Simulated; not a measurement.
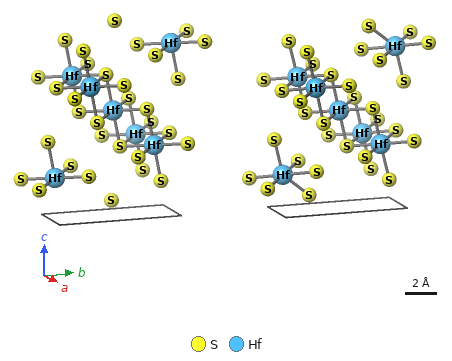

Two geometries of a slab of composition Hf$_{5}$S$_{12}$ (cut from the P-3m1 phase), drawn at one scale. One is the start of a relaxation, the other its converged end. A ball-and-stick model of the cell of the calculation, outlined in the plane, without the vacuum (origin shifted), seen slightly off an axis.

Computed with DFT PBEsol, scalar-relativistic, plane waves, PAW. Set-up: plane-wave cutoff 420 eV; k-point mesh 7 × 3 × 1; occupations gaussian; smearing width 0.05 eV; no spin polarisation; dipole correction; atoms relaxed in a fixed cell; force threshold 0.02 eV/Å; at most 60 steps.

### Which one is relaxed?

The right one is the relaxed one. Case: (0 1 2) slab, atoms relaxed. The slab is the (0 1 2) face of HfS2. Over 19 accepted moves (20 points after the start) the energy falls by 4.902 eV per cell of the calculation. Largest force component: 1.7 eV/Å at the start, 0.0043 eV/Å at the end. The line search rejected the trial step at point 15 of the run, counted from 0. The largest moves relative to the layer's centre, 2.07 Å, are those of S atoms. By element the largest moves are S 2.07 Å, Hf 0.24 Å. The lattice vectors keep their values. Among the contacts that change: Hf–S 4.394 → 2.405 Å, S–S 3.592 → 2.669 Å, Hf–S 2.530 → 2.537 Å. New bonds form: Hf–S (4.39 → 2.40 Å). The run took 41 min on 2 threads of Intel(R) Xeon(R) Processor @ 2.50GHz (Skylake/Cascade Lake) (shared host), peak memory 1.7 GiB.
